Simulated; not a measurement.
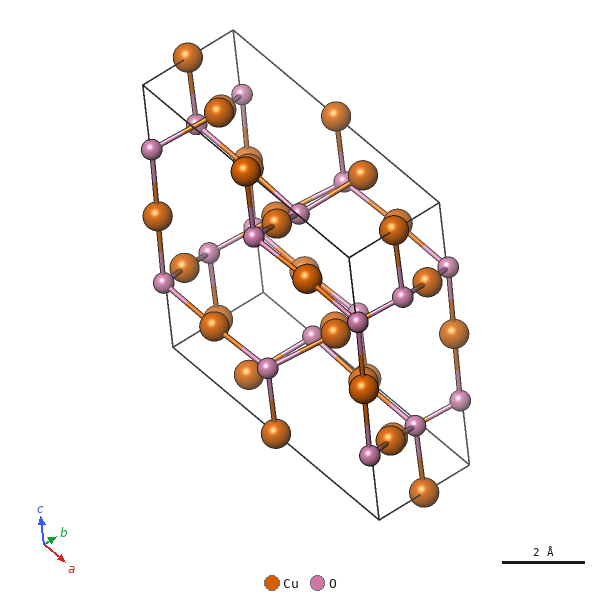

Ball-and-stick drawing of the structure, looking slightly off an axis. The parallelepiped is the supercell. The host is Cu₂O, in a cell of 24 sites, and the cell carries a charge of -1.

Spot the defect.

Answer. A copper vacancy. Around the empty site lie two O at about 1.7 Å.

Results below were computed with DFT PBE, scalar-relativistic, plane waves, PAW; the settings were a basis cut at 420 eV, a 3×3×3 k-point mesh, Gaussian smearing of 0.02 eV, collinear spins.

Does the calculation give a net moment?

Answer. No net moment in this solution.

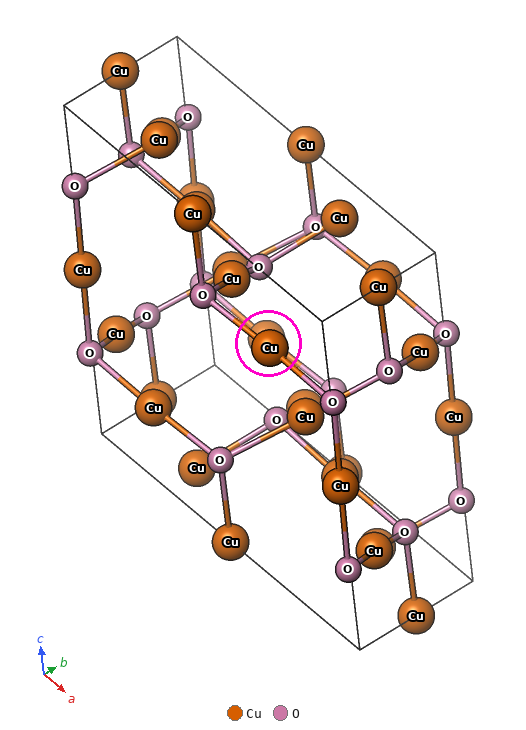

The same cell with a ring at the defect's site.

The atoms were relaxed in the host's cell with the program, DFT PBE, scalar-relativistic, plane waves, PAW.

Timing: the PBE relaxation behind this (23 atoms in its input) needed 7.9 min of wall time on 4 threads of Intel Xeon at 2.7 GHz, with a peak memory of 2.3 GiB. The machine was shared, so the time is rough. The program was a development build.
